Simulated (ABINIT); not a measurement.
## Run report: AlRh, band-structure run (part 3 of 3)

The same run, continued: AlRh (Pm-3m, 2 atoms in the cell); Kohn-Sham DFT of a periodic cell, SCAN, JTH PAW PBE v2.0, no spin polarisation (ABINIT 10.8.3); cutoff 517.02 eV, 9×9×9 k-mesh, fermi-dirac of 0.05 eV. The structure derives from a Materials Project entry.

Geometry of the input (Å; fractional positions):
```
2.9773  0.0000  0.0000
0.0000  2.9773  0.0000
0.0000  0.0000  2.9773
Rh 0.5000  0.5000  0.5000
Al 0.0000  0.0000  0.0000
```

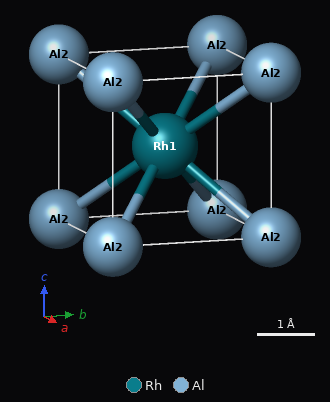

Fig. 1: The structure (ball-and-stick view of the cell of the calculation, seen slightly off an axis; atoms are numbered from 1 in the order of the input). An atom can appear more than once, as a periodic image.

### What the program printed, continued
```
  1.3850E+00  1.5035E+00
 Non-SCF case, kpt   26 (  0.44444  0.44444  0.44444), residuals and eigenvalues=
  7.37E-12  6.10E-12  5.89E-12  3.59E-12  1.51E-12  3.80E-12  1.33E-12  2.96E-12
  5.58E-12  1.25E-12  1.64E-12  4.01E-12  8.10E-12  3.93E-12  9.28E-12  2.08E-12
  1.82E-12  4.54E-06  1.82E-04  2.10E-04
 -2.4658E+00 -1.2563E+00 -1.2563E+00 -1.2563E+00  2.8991E-01  2.9731E-01
  2.9731E-01  5.0130E-01  5.0130E-01  5.8737E-01  6.2365E-01  6.4040E-01
  6.4040E-01  7.9725E-01  7.9725E-01  8.1303E-01  9.4237E-01  1.4814E+00
  1.4816E+00  1.5392E+00
 Non-SCF case, kpt   27 (  0.50000  0.50000  0.50000), residuals and eigenvalues=
  3.99E-12  2.61E-12  6.44E-12  8.95E-12  3.19E-12  6.00E-12  3.76E-12  5.13E-12
  3.42E-12  4.73E-12  4.14E-12  4.94E-12  9.71E-12  8.20E-12  3.97E-12  6.12E-12
  1.34E-12  4.28E-07  2.70E-03  1.16E-06
 -2.4657E+00 -1.2564E+00 -1.2564E+00 -1.2564E+00  2.9321E-01  2.9321E-01
  2.9321E-01  5.1454E-01  5.1454E-01  6.1103E-01  6.3152E-01  6.3152E-01
  6.3152E-01  7.8799E-01  7.8799E-01  7.8799E-01  9.1222E-01  1.5206E+00
  1.5281E+00  1.5635E+00
 Non-SCF case, kpt   28 (  0.42857  0.50000  0.42857), residuals and eigenvalues=
  2.47E-12  3.93E-12  1.26E-12  5.41E-12  4.17E-12  1.98E-12  7.31E-12  9.01E-12
  6.48E-12  1.63E-12  1.64E-12  2.08E-12  3.32E-12  4.06E-12  8.87E-12  7.40E-12
  7.89E-12  3.41E-04  5.69E-04  1.49E-03
 -2.4658E+00 -1.2565E+00 -1.2561E+00 -1.2561E+00  2.8919E-01  2.9719E-01
  2.9871E-01  4.9474E-01  5.0509E-01  6.0063E-01  6.0619E-01  6.2663E-01
  6.5775E-01  7.8771E-01  8.0693E-01  8.1739E-01  9.4461E-01  1.4700E+00
  1.4903E+00  1.5353E+00
 Non-SCF case, kpt   29 (  0.35714  0.50000  0.35714), residuals and eigenvalues=
  4.87E-12  2.06E-12  2.11E-12  6.35E-12  6.08E-12  1.89E-12  9.06E-12  2.31E-12
  4.73E-12  3.43E-12  6.19E-12  3.37E-12  3.58E-12  5.01E-12  9.20E-12  5.00E-12
  3.08E-12  4.22E-06  6.90E-05  3.71E-04
 -2.4659E+00 -1.2566E+00 -1.2555E+00 -1.2554E+00  2.7999E-01  3.0880E-01
  3.1297E-01  4.5925E-01  4.7005E-01  5.6049E-01  5.6496E-01  6.6444E-01
  7.1168E-01  7.8699E-01  8.2085E-01  8.8084E-01  1.0371E+00  1.3587E+00
  1.4063E+00  1.4440E+00
 Non-SCF case, kpt   30 (  0.28571  0.50000  0.28571), residuals and eigenvalues=
  9.75E-12  8.99E-12  5.89E-12  6.33E-12  1.12E-12  1.84E-12  2.67E-12  1.50E-12
  9.48E-13  3.07E-12  1.74E-12  1.75E-12  7.03E-12  1.71E-12  6.95E-12  5.71E-12
  9.23E-12  2.27E-10  1.34E-07  7.66E-07
 -2.4661E+00 -1.2569E+00 -1.2544E+00 -1.2543E+00  2.7090E-01  3.2498E-01
  3.2695E-01  4.2592E-01  4.2756E-01  5.1223E-01  5.5043E-01  7.2007E-01
  7.7252E-01  7.8609E-01  8.2646E-01  9.5685E-01  1.1599E+00  1.2417E+00
  1.3199E+00  1.3636E+00
 Non-SCF case, kpt   31 (  0.21429  0.50000  0.21429), residuals and eigenvalues=
  3.89E-12  9.98E-12  9.54E-12  9.63E-12  9.79E-12  9.11E-12  3.07E-12  6.04E-12
  2.18E-12  7.43E-12  4.22E-12  9.54E-12  2.58E-12  6.64E-12  3.30E-12  9.41E-12
  1.86E-11  1.40E-08  4.67E-09  5.52E-07
 -2.4662E+00 -1.2572E+00 -1.2532E+00 -1.2532E+00  2.6560E-01  3.1003E-01
  3.4943E-01  3.9905E-01  4.2045E-01  4.6826E-01  5.4424E-01  7.8552E-01
  7.8603E-01  8.3051E-01  8.3646E-01  1.0341E+00  1.1370E+00  1.2473E+00
  1.2840E+00  1.3045E+00
 Non-SCF case, kpt   32 (  0.14286  0.50000  0.14286), residuals and eigenvalues=
  7.21E-12  7.91E-12  4.38E-12  5.13E-12  7.39E-12  2.45E-12  5.04E-12  1.32E-12
  3.40E-12  2.61E-12  4.74E-12  7.55E-12  2.01E-12  2.75E-12  8.50E-12  4.70E-12
  6.87E-12  6.10E-10  1.51E-08  3.40E-08
 -2.4664E+00 -1.2575E+00 -1.2522E+00 -1.2521E+00  2.6504E-01  2.7904E-01
  3.7249E-01  3.7973E-01  4.3190E-01  4.3977E-01  5.4164E-01  7.8578E-01
  8.5652E-01  8.5826E-01  8.7672E-01  1.0528E+00  1.0825E+00  1.2097E+00
  1.2667E+00  1.2724E+00
 Non-SCF case, kpt   33 (  0.07143  0.50000  0.07143), residuals and eigenvalues=
  6.07E-12  8.24E-12  5.78E-12  7.32E-12  6.04E-12  7.85E-13  3.15E-12  1.39E-12
  4.58E-12  2.78E-12  7.42E-12  2.63E-12  5.50E-12  4.64E-12  7.22E-12  9.32E-12
  8.89E-12  8.05E-12  1.08E-09  3.07E-09
 -2.4665E+00 -1.2577E+00 -1.2514E+00 -1.2514E+00  2.5600E-01  2.6750E-01
  3.6817E-01  3.9055E-01  4.0677E-01  4.5739E-01  5.4134E-01  7.8690E-01
  8.9167E-01  9.0443E-01  9.2612E-01  9.9648E-01  1.0580E+00  1.1736E+00
  1.2274E+00  1.2646E+00
 Non-SCF case, kpt   34 (  0.00000  0.50000  0.00000), residuals and eigenvalues=
  8.57E-12  4.49E-12  3.31E-12  4.06E-12  2.37E-12  4.46E-12  8.27E-12  6.80E-12
  2.47E-12  5.35E-12  3.18E-12  2.76E-12  3.64E-12  7.73E-12  2.70E-12  4.28E-12
  3.28E-12  1.40E-11  8.83E-10  1.93E-10
 -2.4666E+00 -1.2578E+00 -1.2511E+00 -1.2511E+00  2.4786E-01  2.6913E-01
  3.6433E-01  3.9752E-01  3.9752E-01  4.6379E-01  5.4164E-01  7.8766E-01
  9.1312E-01  9.1312E-01  9.7628E-01  9.7628E-01  1.0168E+00  1.1298E+00
  1.2389E+00  1.2657E+00

Result for kinetic energy density :

--------------------------------------------------------------------------------
 Total kinetic energy density [Ha/Bohr^3]
)     Maximum=    1.0324E+00  at reduced coord.    0.5000    0.5000    0.6250
)     Minimum=    1.0057E-02  at reduced coord.    0.5000    0.0000    0.0000
   Integrated=    1.6090E+01
--------------------------------------------------------------------------------

--- !ResultsGS
iteration_state: {dtset: 2, }
comment   : Summary of ground state results
lattice_vectors:
- [  5.6263241,   0.0000000,   0.0000000, ]
- [  0.0000000,   5.6263241,   0.0000000, ]
- [  0.0000000,   0.0000000,   5.6263241, ]
lattice_lengths: [   5.62632,    5.62632,    5.62632, ]
lattice_angles: [ 90.000,  90.000,  90.000, ] # degrees, (23, 13, 12)
lattice_volume:   1.7810423E+02
convergence: {deltae:  0.000E+00, res2:  0.000E+00, residm:  9.997E-12, diffor:  0.000E+00, }
etotal    :  -9.67226684E+01
entropy   :   0.00000000E+00
fermie    :   5.27331191E-01
cartesian_stress_tensor: null
pressure_GPa: null
xred      :
- [  5.0000E-01,   5.0000E-01,   5.0000E-01, Rh]
- [  3.3870E-10,   3.3870E-10,   3.3870E-10, Al]
cartesian_forces: null
force_length_stats: {min: null, max: null, mean: null, }
...

 Integrated electronic density in atomic spheres:
 ------------------------------------------------
 Atom  Sphere_radius  Integrated_density
    1        2.21251         15.03158290
    2        1.90363          0.78137154

================================================================================

 ----iterations are completed or convergence reached----

 Mean square residual over all n,k,spin=   50.986E-13; max=  99.969E-13
 reduced coordinates (array xred) for    2 atoms
       0.500000000339      0.500000000339      0.500000000339
       0.000000000339      0.000000000339      0.000000000339

 cartesian coordinates (angstrom) at end:
    1      1.48866123500000     1.48866123500000     1.48866123500000
    2      0.00000000100842     0.00000000100842     0.00000000100842
 length scales=  5.626324053000  5.626324053000  5.626324053000 bohr
              =  2.977322467983  2.977322467983  2.977322467983 angstroms
 Eigenvalues (hartree) for nkpt=  34  k points:
 kpt#   1, nband= 20, wtk=  1.00000, kpt=  0.0000  0.0000  0.0000 (reduced coord)
  -2.46704   -1.25163   -1.25163   -1.25163    0.10194    0.33666    0.33666    0.45595
   0.45595    0.45595    0.72262    0.72262    0.72262    0.90326    0.90326    1.07594
   1.27030    1.27031    1.27031    1.33892
 kpt#   2, nband= 20, wtk=  1.00000, kpt=  0.0000  0.1000  0.0000 (reduced coord)
  -2.46699   -1.25223   -1.25159   -1.25159    0.10934    0.33886    0.33902    0.44878
   0.44878    0.45668    0.68479    0.73592    0.73592    0.89053    0.93293    1.09964
   1.23646    1.23646    1.26917    1.32820
 kpt#   3, nband= 20, wtk=  1.00000, kpt=  0.0000  0.2000  0.0000 (reduced coord)
  -2.46688   -1.25378   -1.25146   -1.25146    0.13092    0.34178    0.34544    0.43213
   0.43213    0.45861    0.61988    0.77095    0.77095    0.85943    0.97114    1.16680
   1.16680    1.17352    1.26728    1.29782
 kpt#   4, nband= 20, wtk=  1.00000, kpt=  0.0000  0.3000  0.0000 (reduced coord)
  -2.46674   -1.25568   -1.25130   -1.25130    0.16494    0.33421    0.35394    0.41454
   0.41454    0.46103    0.56930    0.81918    0.81918    0.82425    0.99476    1.09162
   1.09162    1.22228    1.26638    1.26833
 kpt#   5, nband= 20, wtk=  1.00000, kpt=  0.0000  0.4000  0.0000 (reduced coord)
  -2.46663   -1.25721   -1.25117   -1.25117    0.20831    0.30538    0.36135    0.40200
   0.40200    0.46302    0.54623    0.79756    0.87364    0.87364    1.01018    1.02108
   1.02108    1.15649    1.24647    1.26581
 kpt#   6, nband= 20, wtk=  1.00000, kpt=  0.0000  0.5000  0.0000 (reduced coord)
  -2.46658   -1.25779   -1.25112   -1.25112    0.24786    0.26913    0.36433    0.39752
   0.39752    0.46379    0.54164    0.78766    0.91312    0.91312    0.97628    0.97628
   1.01678    1.12979    1.23892    1.26575
 kpt#   7, nband= 20, wtk=  1.00000, kpt=  0.1000  0.5000  0.0000 (reduced coord)
  -2.46654   -1.25772   -1.25169   -1.25107    0.25581    0.26728    0.36804    0.39860
   0.39877    0.45780    0.54116    0.78562    0.87117    0.93002    0.94565    0.97071
   1.06636    1.16221    1.22918    1.27021
 kpt#   8, nband= 20, wtk=  1.00000, kpt=  0.2000  0.5000  0.0000 (reduced coord)
  -2.46643   -1.25753   -1.25318   -1.25093    0.26206    0.27817    0.37861    0.40212
   0.40283    0.44334    0.53907    0.77052    0.79553    0.93499    0.95590    0.97679
   1.13927    1.15869    1.20986    1.34426
 kpt#   9, nband= 20, wtk=  1.00000, kpt=  0.3000  0.5000  0.0000 (reduced coord)
  -2.46630   -1.25730   -1.25501   -1.25077    0.25506    0.30985    0.39436    0.40641
   0.41073    0.42738    0.53316    0.72544    0.74093    0.93733    0.96107    1.04498
   1.11228    1.18621    1.19350    1.31131
 kpt#  10, nband= 20, wtk=  1.00000, kpt=  0.4000  0.5000  0.0000 (reduced coord)
  -2.46619   -1.25712   -1.25649   -1.25064    0.24914    0.34016    0.41001    0.41249
   0.41566    0.41935    0.52099    0.67678    0.71399    0.92228    1.00886    1.07032
   1.12451    1.14271    1.18398    1.34564
 kpt#  11, nband= 20, wtk=  1.00000, kpt=  0.5000  0.5000  0.0000 (reduced coord)
  -2.46615   -1.25705   -1.25705   -1.25059    0.24684    0.35307    0.41142    0.41142
   0.42324    0.42324    0.51147    0.65971    0.70335    0.91656    1.05394    1.05394
   1.09243    1.18099    1.18099    1.28362
 kpt#  12, nband= 20, wtk=  1.00000, kpt=  0.4286  0.4286  0.0000 (reduced coord)
  -2.46619   -1.25680   -1.25678   -1.25064    0.24840    0.34063    0.41229    0.41347
   0.41416    0.41708    0.52315    0.67090    0.71857    0.92174    1.01306    1.06506
   1.12725    1.14522    1.18105    1.34658
 kpt#  13, nband= 20, wtk=  1.00000, kpt=  0.3571  0.3571  0.0000 (reduced coord)
  -2.46631   -1.25611   -1.25603   -1.25079    0.24079    0.32365    0.39533    0.40690
   0.41526    0.41929    0.55027    0.67606    0.77364    0.92380    0.98123    1.07016
   1.09658    1.18215    1.20975    1.26601
 kpt#  14, nband= 20, wtk=  1.00000, kpt=  0.2857  0.2857  0.0000 (reduced coord)
  -2.46649   -1.25507   -1.25495   -1.25100    0.20698    0.33242    0.37576    0.39940
   0.42108    0.42792    0.58493    0.67590    0.83515    0.88740    0.98952    1.07591
   1.13076    1.17903    1.18643    1.24760
 kpt#  15, nband= 20, wtk=  1.00000, kpt=  0.2143  0.2143  0.0000 (reduced coord)
  -2.46669   -1.25387   -1.25375   -1.25123    0.16573    0.34569    0.35908    0.40470
   0.43008    0.43781    0.62428    0.67930    0.82827    0.87149    1.05184    1.06334
   1.13163    1.19690    1.21482    1.22572
 kpt#  16, nband= 20, wtk=  1.00000, kpt=  0.1429  0.1429  0.0000 (reduced coord)
  -2.46687   -1.25274   -1.25266   -1.25144    0.13148    0.34446    0.34670    0.42731
   0.44131    0.44702    0.66606    0.69136    0.77413    0.89141    0.98704    1.14085
   1.16100    1.20912    1.21643    1.26245
 kpt#  17, nband= 20, wtk=  1.00000, kpt=  0.0714  0.0714  0.0000 (reduced coord)
  -2.46699   -1.25193   -1.25190   -1.25158    0.10949    0.33902    0.33918    0.44822
   0.45159    0.45358    0.70441    0.71108    0.73637    0.90185    0.92818    1.09859
   1.22991    1.24596    1.27335    1.29194
 kpt#  18, nband= 20, wtk=  1.00000, kpt=  0.0000  0.0000  0.0000 (reduced coord)
  -2.46704   -1.25163   -1.25163   -1.25163    0.10194    0.33666    0.33666    0.45595
   0.45595    0.45595    0.72262    0.72262    0.72262    0.90326    0.90326    1.07594
   1.27030    1.27031    1.27031    1.33892
 kpt#  19, nband= 20, wtk=  1.00000, kpt=  0.0556  0.0556  0.0556 (reduced coord)
  -2.46699   -1.25180   -1.25178   -1.25178    0.10880    0.33891    0.33891    0.45028
   0.45211    0.45211    0.71509    0.71509    0.72116    0.91510    0.91510    1.09625
   1.24062    1.24062    1.27632    1.28443
 kpt#  20, nband= 20, wtk=  1.00000, kpt=  0.1111  0.1111  0.1111 (reduced coord)
  -2.46688   -1.25228   -1.25221   -1.25221    0.12882    0.34542    0.34542    0.43565
   0.44079    0.44079    0.69886    0.69886    0.71940    0.94517    0.94517    1.14704
   1.18598    1.18598    1.18833    1.29435
 kpt#  21, nband= 20, wtk=  1.00000, kpt=  0.1667  0.1667  0.1667 (reduced coord)
  -2.46670   -1.25298   -1.25286   -1.25286    0.16022    0.35471    0.35471    0.41853
   0.42414    0.42414    0.68367    0.68367    0.72023    0.97875    0.97875    1.07477
   1.13491    1.13491    1.23498    1.32434
 kpt#  22, nband= 20, wtk=  1.00000, kpt=  0.2222  0.2222  0.2222 (reduced coord)
  -2.46648   -1.25380   -1.25364   -1.25364    0.19895    0.35978    0.35978    0.40807
   0.41166    0.41166    0.67380    0.67380    0.72160    0.97628    0.97628    0.97957
   1.13272    1.13272    1.31467    1.36627
 kpt#  23, nband= 20, wtk=  1.00000, kpt=  0.2778  0.2778  0.2778 (reduced coord)
  -2.46625   -1.25461   -1.25447   -1.25447    0.23702    0.34773    0.34773    0.41566
   0.42005    0.42005    0.66831    0.66831    0.71576    0.90331    0.92793    0.92793
   1.19369    1.19369    1.27072    1.41997
 kpt#  24, nband= 20, wtk=  1.00000, kpt=  0.3333  0.3333  0.3333 (reduced coord)
  -2.46604   -1.25533   -1.25523   -1.25523    0.26462    0.32728    0.32728    0.44381
   0.44381    0.45170    0.66349    0.66349    0.69225    0.85695    0.87226    0.87226
   1.14981    1.28281    1.28281    1.47136
 kpt#  25, nband= 20, wtk=  1.00000, kpt=  0.3889  0.3889  0.3889 (reduced coord)
  -2.46586   -1.25590   -1.25585   -1.25585    0.28070    0.30918    0.30918    0.47328
   0.47328    0.51413    0.65466    0.65466    0.65515    0.82601    0.82601    0.83530
   1.03167    1.38499    1.38499    1.50347
 kpt#  26, nband= 20, wtk=  1.00000, kpt=  0.4444  0.4444  0.4444 (reduced coord)
  -2.46575   -1.25627   -1.25625   -1.25625    0.28991    0.29731    0.29731    0.50130
   0.50130    0.58737    0.62365    0.64040    0.64040    0.79725    0.79725    0.81303
   0.94237    1.48143    1.48162    1.53923
 kpt#  27, nband= 20, wtk=  1.00000, kpt=  0.5000  0.5000  0.5000 (reduced coord)
  -2.46571   -1.25639   -1.25639   -1.25639    0.29321    0.29321    0.29321    0.51454
   0.51454    0.61103    0.63152    0.63152    0.63152    0.78799    0.78799    0.78799
   0.91222    1.52055    1.52812    1.56350
 kpt#  28, nband= 20, wtk=  1.00000, kpt=  0.4286  0.5000  0.4286 (reduced coord)
  -2.46575   -1.25646   -1.25615   -1.25613    0.28919    0.29719    0.29871    0.49474
   0.50509    0.60063    0.60619    0.62663    0.65775    0.78771    0.80693    0.81739
   0.94461    1.46999    1.49028    1.53533
 kpt#  29, nband= 20, wtk=  1.00000, kpt=  0.3571  0.5000  0.3571 (reduced coord)
  -2.46587   -1.25664   -1.25545   -1.25540    0.27999    0.30880    0.31297    0.45925
   0.47005    0.56049    0.56496    0.66444    0.71168    0.78699    0.82085    0.88084
   1.03713    1.35872    1.40626    1.44401
 kpt#  30, nband= 20, wtk=  1.00000, kpt=  0.2857  0.5000  0.2857 (reduced coord)
  -2.46605   -1.25691   -1.25442   -1.25435    0.27090    0.32498    0.32695    0.42592
   0.42756    0.51223    0.55043    0.72007    0.77252    0.78609    0.82646    0.95685
   1.15988    1.24165    1.31991    1.36362
 kpt#  31, nband= 20, wtk=  1.00000, kpt=  0.2143  0.5000  0.2143 (reduced coord)
  -2.46624   -1.25723   -1.25325   -1.25317    0.26560    0.31003    0.34943    0.39905
   0.42045    0.46826    0.54424    0.78552    0.78603    0.83051    0.83646    1.03412
   1.13699    1.24728    1.28397    1.30448
 kpt#  32, nband= 20, wtk=  1.00000, kpt=  0.1429  0.5000  0.1429 (reduced coord)
  -2.46642   -1.25751   -1.25216   -1.25211    0.26504    0.27904    0.37249    0.37973
   0.43190    0.43977    0.54164    0.78578    0.85652    0.85826    0.87672    1.05277
   1.08251    1.20973    1.26667    1.27243
 kpt#  33, nband= 20, wtk=  1.00000, kpt=  0.0714  0.5000  0.0714 (reduced coord)
  -2.46654   -1.25772   -1.25139   -1.25138    0.25600    0.26750    0.36817    0.39055
   0.40677    0.45739    0.54134    0.78690    0.89167    0.90443    0.92612    0.99648
   1.05801    1.17364    1.22742    1.26461
 kpt#  34, nband= 20, wtk=  1.00000, kpt=  0.0000  0.5000  0.0000 (reduced coord)
  -2.46658   -1.25779   -1.25112   -1.25112    0.24786    0.26913    0.36433    0.39752
   0.39752    0.46379    0.54164    0.78766    0.91312    0.91312    0.97628    0.97628
   1.01678    1.12979    1.23892    1.26575

== END DATASET(S) ==============================================================
================================================================================

 -outvars: echo values of variables after computation  --------
            acell      5.6263240530E+00  5.6263240530E+00  5.6263240530E+00 Bohr
           etotal1    -9.6722668411E+01
            fcart1    -0.0000000000E+00 -0.0000000000E+00 -0.0000000000E+00
                      -0.0000000000E+00 -0.0000000000E+00 -0.0000000000E+00
           strten1     1.0896468843E-04  1.0896468843E-04  1.0896468843E-04
                       0.0000000000E+00  0.0000000000E+00  0.0000000000E+00
           xangst      1.4886612350E+00  1.4886612350E+00  1.4886612350E+00
                       1.0084232889E-09  1.0084232889E-09  1.0084232889E-09
             xred      5.0000000034E-01  5.0000000034E-01  5.0000000034E-01
                       3.3870140026E-10  3.3870140026E-10  3.3870140026E-10
 Calculation completed.
```

### Summary

| quantity | value |
| --- | --- |
| outcome | converged |
| space group (tolerance 0.01 Å) | Pm-3m (221) |
| electrons treated | 20 |
| free energy | −2631.9579 eV |
| Fermi energy | 14.349 eV |
| gap on the k-point mesh | none (metallic) |
| pressure | −3.21 GPa |
| largest force (length of the vector) | under 0.001 eV/Å |
| wall time | 78 s |
| peak memory | 0.12 GiB |

Hardware: one thread of Arm Neoverse V1. The host was shared with other jobs.
